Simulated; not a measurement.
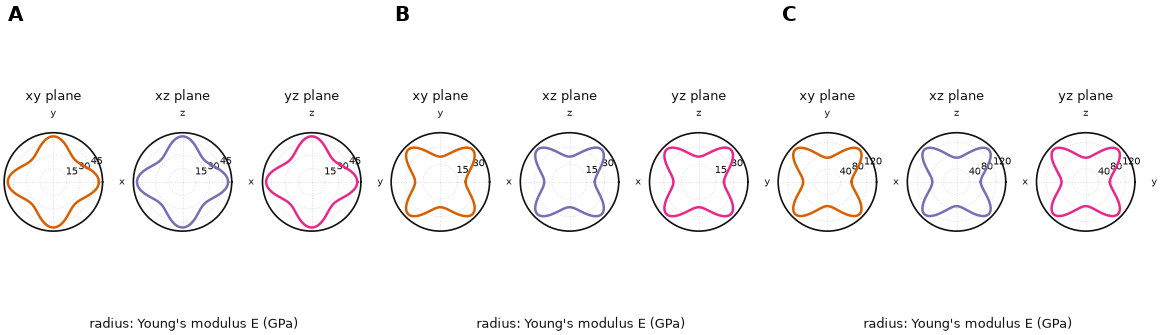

Each panel shows the Young's modulus as a function of direction in the xy, xz and yz planes for one of these solids: NaCl, Fm-3m (No. 225), 22.0 Å³/atom, ions relaxed; Pb, Fm-3m (No. 225), 30.0 Å³/atom, ions relaxed; Zn₂SnO₄, Fd-3m (No. 227), 11.5 Å³/atom, ions relaxed.

Method: elastic stress-strain coefficients at zero temperature from small strains of the given cell, Voigt order xx yy zz yz xz xy, Cartesian axes of the cell vectors; plane waves with PAW datasets, Γ-centred k mesh. Level: PBEsol, no spin polarisation.

Q: Which panel belongs to which solid?

A: A is NaCl (E along x, y, z: 50.9, 50.9, 50.9 GPa); B is Pb (E along x, y, z: 21.8, 21.8, 21.8 GPa); C is Zn₂SnO₄ (E along x, y, z: 73.5, 73.5, 73.5 GPa).

For Pb, limits of the calculation: metal sensitive to the k mesh.

For Zn₂SnO₄, limits of the calculation: a crossing between the sampled k points may be missed.

Time and hardware: 3 timed runs behind this (PBEsol elastic-constant) needed 15 s to 6.3 min of wall time each, on 1 to 4 threads of Arm Neoverse N1 or Arm Neoverse V1. The hosts were shared, so the times are rough. The program was a development build.
